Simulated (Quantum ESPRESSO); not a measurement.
## Run report: TiPbO$_{3}$, single-point calculation (part 1 of 2)

The run: single-point calculation of TiPbO$_{3}$ (Pm-3m, 5 atoms in the cell). Method and program: Kohn-Sham DFT of a periodic cell, PBE, SSSP 1.3 efficiency PBE, no spin polarisation (Quantum ESPRESSO 7.5).

The structure derives from a Materials Project entry. The volume is scaled by 1.02.

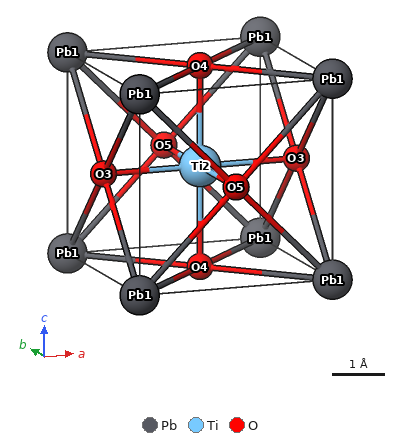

Figure 1. The structure as given in the input (ball-and-stick view of the cell of the calculation, seen slightly off an axis; atoms are numbered from 1 in the order of the input).

The input:
```
&CONTROL
  calculation = 'scf'
  prefix = 'pwscf'
  outdir = './tmp'
  pseudo_dir = './pseudo'
  tprnfor = .true.
  tstress = .true.
  disk_io = 'nowf'
/
&SYSTEM
  ibrav = 0
  nat = 5
  ntyp = 3
  ecutwfc = 55
  ecutrho = 440
  nbnd = 31
  occupations = 'smearing'
  smearing = 'fd'
  degauss = 0.00367493
/
&ELECTRONS
  conv_thr = 1d-09
  electron_maxstep = 120
  mixing_beta = 0.5
/
ATOMIC_SPECIES
Pb   207.2000 Pb.pbe-dn-kjpaw_psl.0.2.2.UPF
Ti    47.8670 ti_pbe_v1.4.uspp.F.UPF
O     15.9990 O.pbe-n-kjpaw_psl.0.1.UPF
CELL_PARAMETERS angstrom
   3.9953348588    0.0000000000    0.0000000000
   0.0000000000    3.9953348588    0.0000000000
   0.0000000000    0.0000000000    3.9953348588
ATOMIC_POSITIONS crystal
Pb     0.0000000000    0.0000000000    0.0000000000
Ti     0.5000000000    0.5000000000    0.5000000000
O      0.0000000000    0.5000000000    0.5000000000
O      0.5000000000    0.5000000000    0.0000000000
O      0.5000000000    0.0000000000    0.5000000000
K_POINTS automatic
7 7 7 0 0 0
```

Hardware: 1 thread of Arm Neoverse V1, 24 GiB of memory available, shared host.

Run as:
```bash
OMP_NUM_THREADS=1 pw.x -in pw.in > pw.out
```

Log:
```
This program is part of the open-source Quantum ESPRESSO suite
     for quantum simulation of materials; please cite
         "P. Giannozzi et al., J. Phys.:Condens. Matter 21 395502 (2009);
         "P. Giannozzi et al., J. Phys.:Condens. Matter 29 465901 (2017);
         "P. Giannozzi et al., J. Chem. Phys. 152 154105 (2020);
          URL
     in publications or presentations arising from this work. More details at

     file Pb.pbe-dn-kjpaw_psl.0.2.2.UPF: wavefunction(s)  6S renormalized
     file O.pbe-n-kjpaw_psl.0.1.UPF: wavefunction(s)  2P renormalized
     Message from routine setup:
     using ibrav=0 with symmetry is DISCOURAGED, use correct ibrav instead

     G-vector sticks info
     --------------------
     sticks:   dense  smooth     PW     G-vecs:    dense   smooth      PW
     Sum        2001     997    293                67283    23703    3791

     Using Slab Decomposition

     bravais-lattice index     =            0
     lattice parameter (alat)  =       7.5501  a.u.
     unit-cell volume          =     430.3840 (a.u.)^3
     number of atoms/cell      =            5
     number of atomic types    =            3
     number of electrons       =        44.00
     number of Kohn-Sham states=           31
     kinetic-energy cutoff     =      55.0000  Ry
     charge density cutoff     =     440.0000  Ry
     scf convergence threshold =      1.0E-09
     mixing beta               =       0.5000
     number of iterations used =            8  plain     mixing
     Exchange-correlation= SLA  PW   PBX  PBC
                           (   1   4   3   4   0   0   0)

     celldm(1)=   7.550089  celldm(2)=   0.000000  celldm(3)=   0.000000
     celldm(4)=   0.000000  celldm(5)=   0.000000  celldm(6)=   0.000000

     crystal axes: (cart. coord. in units of alat)
               a(1) = (   1.000000   0.000000   0.000000 )
               a(2) = (   0.000000   1.000000   0.000000 )
               a(3) = (   0.000000   0.000000   1.000000 )

     reciprocal axes: (cart. coord. in units 2 pi/alat)
               b(1) = (  1.000000  0.000000  0.000000 )
               b(2) = (  0.000000  1.000000  0.000000 )
               b(3) = (  0.000000  0.000000  1.000000 )

     PseudoPot. # 1 for Pb read from file:
     Pb.pbe-dn-kjpaw_psl.0.2.2.UPF
     Pseudo is Projector augmented-wave + core cor, Zval = 14.0
     Generated using "atomic" code by A. Dal Corso  v.5.0.99 svn rev. 10869
     Shape of augmentation charge: PSQ
     Using radial grid of 1281 points,  6 beta functions with:
                l(1) =   0
                l(2) =   0
                l(3) =   1
                l(4) =   1
                l(5) =   2
                l(6) =   2
     Q(r) pseudized with 0 coefficients

     PseudoPot. # 2 for Ti read from file:
     ti_pbe_v1.4.uspp.F.UPF
     Pseudo is Ultrasoft + core correction, Zval = 12.0
     Generated by new atomic code, or converted to UPF format
     Using radial grid of  851 points,  6 beta functions with:
                l(1) =   0
                l(2) =   0
                l(3) =   1
                l(4) =   1
                l(5) =   2
                l(6) =   2
     Q(r) pseudized with  6 coefficients,  rinner =    1.000   1.000   1.000
                                                       1.000   1.000

     PseudoPot. # 3 for O  read from file:
     O.pbe-n-kjpaw_psl.0.1.UPF
     Pseudo is Projector augmented-wave + core cor, Zval =  6.0
     Generated using "atomic" code by A. Dal Corso  v.5.0.99 svn rev. 10869
     Shape of augmentation charge: BESSEL
     Using radial grid of 1095 points,  4 beta functions with:
                l(1) =   0
                l(2) =   0
                l(3) =   1
                l(4) =   1
     Q(r) pseudized with 0 coefficients

     atomic species   valence    mass     pseudopotential
     Pb               14.00   207.20000     Pb( 1.00)
     Ti               12.00    47.86700     Ti( 1.00)
     O                 6.00    15.99900     O ( 1.00)

     48 Sym. Ops., with inversion, found

   Cartesian axes

     site n.     atom                  positions (alat units)
         1        Pb     tau(   1) = (   0.0000000   0.0000000   0.0000000  )
         2        Ti     tau(   2) = (   0.5000000   0.5000000   0.5000000  )
         3        O      tau(   3) = (   0.0000000   0.5000000   0.5000000  )
         4        O      tau(   4) = (   0.5000000   0.5000000   0.0000000  )
         5        O      tau(   5) = (   0.5000000   0.0000000   0.5000000  )

     number of k points=    20  Fermi-Dirac smearing, width (Ry)=  0.0037
                       cart. coord. in units 2pi/alat
        k(    1) = (   0.0000000   0.0000000   0.0000000), wk =   0.0058309
        k(    2) = (   0.0000000   0.0000000   0.1428571), wk =   0.0349854
        k(    3) = (   0.0000000   0.0000000   0.2857143), wk =   0.0349854
        k(    4) = (   0.0000000   0.0000000   0.4285714), wk =   0.0349854
        k(    5) = (   0.0000000   0.1428571   0.1428571), wk =   0.0699708
        k(    6) = (   0.0000000   0.1428571   0.2857143), wk =   0.1399417
        k(    7) = (   0.0000000   0.1428571   0.4285714), wk =   0.1399417
        k(    8) = (   0.0000000   0.2857143   0.2857143), wk =   0.0699708
        k(    9) = (   0.0000000   0.2857143   0.4285714), wk =   0.1399417
        k(   10) = (   0.0000000   0.4285714   0.4285714), wk =   0.0699708
        k(   11) = (   0.1428571   0.1428571   0.1428571), wk =   0.0466472
        k(   12) = (   0.1428571   0.1428571   0.2857143), wk =   0.1399417
        k(   13) = (   0.1428571   0.1428571   0.4285714), wk =   0.1399417
        k(   14) = (   0.1428571   0.2857143   0.2857143), wk =   0.1399417
        k(   15) = (   0.1428571   0.2857143   0.4285714), wk =   0.2798834
        k(   16) = (   0.1428571   0.4285714   0.4285714), wk =   0.1399417
        k(   17) = (   0.2857143   0.2857143   0.2857143), wk =   0.0466472
        k(   18) = (   0.2857143   0.2857143   0.4285714), wk =   0.1399417
        k(   19) = (   0.2857143   0.4285714   0.4285714), wk =   0.1399417
        k(   20) = (   0.4285714   0.4285714   0.4285714), wk =   0.0466472

     Dense  grid:    67283 G-vectors     FFT dimensions: (  54,  54,  54)

     Smooth grid:    23703 G-vectors     FFT dimensions: (  36,  36,  36)

     Check: negative core charge=   -0.000002

     Initial potential from superposition of free atoms

     starting charge      42.9976, renormalised to      44.0000

     negative rho (up, down):  1.288E-03 0.000E+00
     Starting wfcs are   31 randomized atomic wfcs

     Self-consistent Calculation

     iteration #  1     ecut=    55.00 Ry     beta= 0.50
     Davidson diagonalization with overlap
     ethr =  1.00E-02,  avg # of iterations =  3.1

     negative rho (up, down):  1.627E-03 0.000E+00

     total energy              =   -1114.79568047 Ry
     estimated scf accuracy    <       1.11937981 Ry

     iteration #  2     ecut=    55.00 Ry     beta= 0.50
     Davidson diagonalization with overlap
     ethr =  2.54E-03,  avg # of iterations =  2.0

     negative rho (up, down):  8.117E-04 0.000E+00

     total energy              =   -1114.53528421 Ry
     estimated scf accuracy    <       3.41947133 Ry

     iteration #  3     ecut=    55.00 Ry     beta= 0.50
     Davidson diagonalization with overlap
     ethr =  2.54E-03,  avg # of iterations =  2.1

     negative rho (up, down):  1.033E-03 0.000E+00

     total energy              =   -1115.19830455 Ry
     estimated scf accuracy    <       0.22218720 Ry

     iteration #  4     ecut=    55.00 Ry     beta= 0.50
     Davidson diagonalization with overlap
     ethr =  5.05E-04,  avg # of iterations =  4.2

     negative rho (up, down):  1.202E-03 0.000E+00

     total energy              =   -1115.19616830 Ry
     estimated scf accuracy    <       0.04927831 Ry

     iteration #  5     ecut=    55.00 Ry     beta= 0.50
     Davidson diagonalization with overlap
     ethr =  1.12E-04,  avg # of iterations =  5.5

     negative rho (up, down):  1.194E-03 0.000E+00

     total energy              =   -1115.20801839 Ry
     estimated scf accuracy    <       0.00088698 Ry

     iteration #  6     ecut=    55.00 Ry     beta= 0.50
     Davidson diagonalization with overlap
     c_bands:  1 eigenvalues not converged
     c_bands:  1 eigenvalues not converged
     c_bands:  1 eigenvalues not converged
     c_bands:  1 eigenvalues not converged
     ethr =  2.02E-06,  avg # of iterations = 11.8

     negative rho (up, down):  1.227E-03 0.000E+00

     total energy              =   -1115.21033647 Ry
     estimated scf accuracy    <       0.00063479 Ry

     iteration #  7     ecut=    55.00 Ry     beta= 0.50
     Davidson diagonalization with overlap
     ethr =  1.44E-06,  avg # of iterations =  3.6

     negative rho (up, down):  1.218E-03 0.000E+00

     total energy              =   -1115.21048473 Ry
     estimated scf accuracy    <       0.00022154 Ry

     iteration #  8     ecut=    55.00 Ry     beta= 0.50
     Davidson diagonalization with overlap
     ethr =  5.04E-07,  avg # of iterations =  1.9

     negative rho (up, down):  1.215E-03 0.000E+00

     total energy              =   -1115.21050779 Ry
     estimated scf accuracy    <       0.00001077 Ry

     iteration #  9     ecut=    55.00 Ry     beta= 0.50
     Davidson diagonalization with overlap
     ethr =  2.45E-08,  avg # of iterations =  5.3

     negative rho (up, down):  1.216E-03 0.000E+00

     total energy              =   -1115.21051564 Ry
     estimated scf accuracy    <       0.00000235 Ry

     iteration # 10     ecut=    55.00 Ry     beta= 0.50
     Davidson diagonalization with overlap
     ethr =  5.34E-09,  avg # of iterations =  3.0

     negative rho (up, down):  1.215E-03 0.000E+00

     total energy              =   -1115.21051603 Ry
     estimated scf accuracy    <       0.00000008 Ry

     iteration # 11     ecut=    55.00 Ry     beta= 0.50
     Davidson diagonalization with overlap
     ethr =  1.74E-10,  avg # of iterations =  5.3

     negative rho (up, down):  1.215E-03 0.000E+00

     total energy              =   -1115.21051609 Ry
     estimated scf accuracy    <       0.00000004 Ry

     iteration # 12     ecut=    55.00 Ry     beta= 0.50
     Davidson diagonalization with overlap
     ethr =  9.75E-11,  avg # of iterations =  2.1

     negative rho (up, down):  1.215E-03 0.000E+00

     total energy              =   -1115.21051608 Ry
     estimated scf accuracy    <       0.00000002 Ry

     iteration # 13     ecut=    55.00 Ry     beta= 0.50
     Davidson diagonalization with overlap
     ethr =  4.03E-11,  avg # of iterations =  4.9

     negative rho (up, down):  1.215E-03 0.000E+00

     total energy              =   -1115.21051608 Ry
     estimated scf accuracy    <          7.2E-09 Ry

     iteration # 14     ecut=    55.00 Ry     beta= 0.50
     Davidson diagonalization with overlap
     ethr =  1.63E-11,  avg # of iterations =  2.0

     negative rho (up, down):  1.215E-03 0.000E+00
```

Run time: the PBE single point behind this (5 atoms in its input) took 70 s of wall time on one thread of Arm Neoverse V1. The machine was shared, so the time is rough.
